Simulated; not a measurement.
A structure file:

```
Ru
1.0
     2.72003    0.00000    0.00000
    -1.36001    2.35561    0.00000
     0.00000    0.00000    4.29677
Ru
2
Cartesian
  0.0000 1.5704 1.0742
  1.3600 0.7852 3.2226
```

Q: Say what kind of structure these coordinates give.

A: The element is ruthenium. The symmetry is that of P6_3/mmc (No. 194), on a primitive hexagonal lattice. The structure is of the kind named hexagonal close-packed (Mg type). The cell holds two atoms. About every Ru there are twelve Ru in an anticuboctahedral arrangement at 2.66 to 2.72 Å. The bonds build a three-dimensional framework.

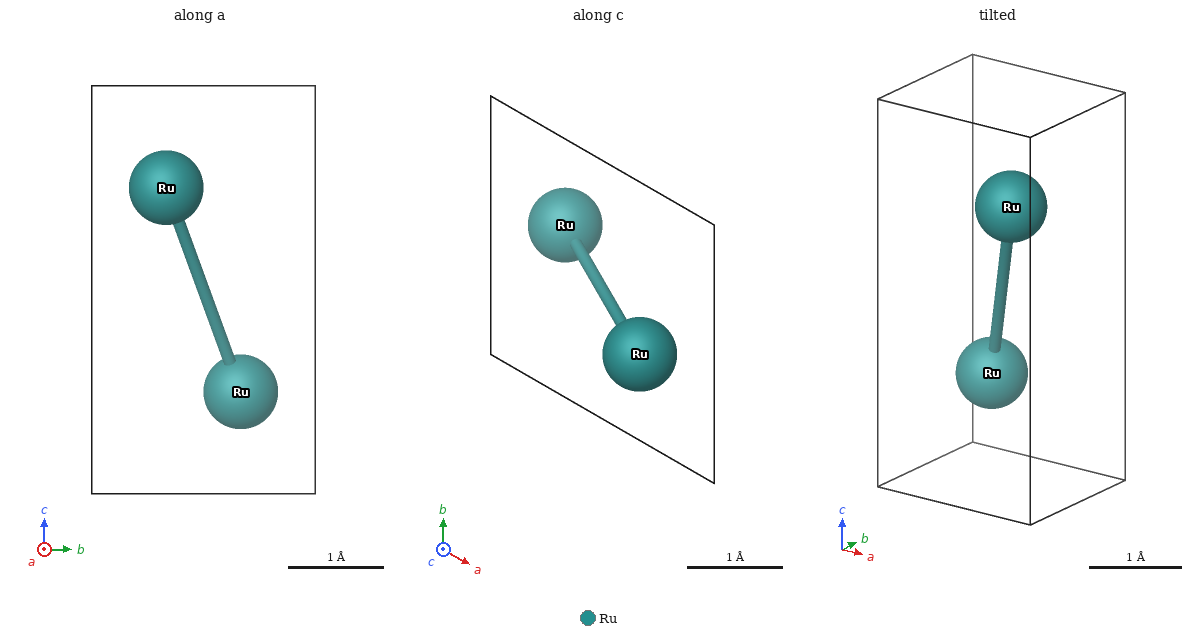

The image is a ball-and-stick drawing of a crystal, viewed along the a axis, along the c axis and slightly off an axis. The wireframe shows the conventional unit cell.

Origin of the cell: a structure as deposited in the Crystallography Open Database. Earlier steps of the study, as a rule a relaxation of our own, may have changed the cell and positions, so they can lie some per cent off the listed ones. The program was used for an electronic-structure calculation on it.

A run of the PBE single point behind this (2 atoms in its input) took 2.7 s (wall time) on one thread of Arm Neoverse V1, with a peak memory of 0.31 GiB. Command: `dft run input.yaml --threads 1 --pin off --max-ram 2560MiB --backend cpu --events-out ev --progress --plain --runs-dir out`. The host was shared with other jobs. The program was a development build.
